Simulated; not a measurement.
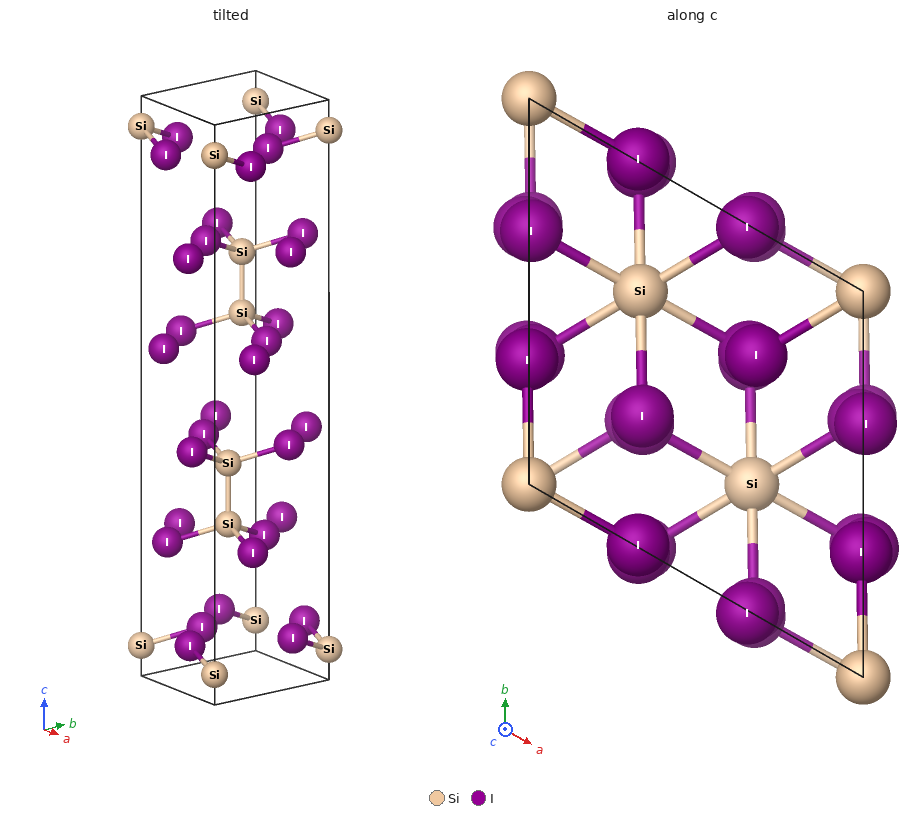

Drawn in the ball-and-stick manner and seen slightly off an axis and along the c axis. The outline marks the conventional unit cell.

Lattice: a = 7.14 Å, b = 7.14 Å, c = 22.21 Å, α = 90.00°, β = 90.00°, γ = 120.00°.

Connected in the drawing: I–Si up to 2.90 Å, Si–Si up to 2.58 Å (cut-off distances).

The composition is SiI3.

Q: Which of the Bravais lattices applies?

A: Rhombohedral (trigonal R) lattice; the crystal system is trigonal.

Q: Give the coordination environment of Si.

A: Three I and one Si in a tetrahedral arrangement (about 2.4 Å to I, 2.3 Å to Si).

Q: Which atoms are bonded to I?

A: Each I has one Si at about 2.4 Å.

Source of the structure: a measured structure from the Crystallography Open Database. Earlier steps of the study may have refined or changed the cell and positions. The program was used for an electronic-structure calculation on it.

A run of the PBE+D3(BJ) single point behind this (8 atoms in its input) took 3 s of wall time on 4 threads of Intel Xeon Platinum 8259CL (Skylake/Cascade Lake), with a peak memory of 0.93 GiB. The host was shared with other jobs. The program was a development build.
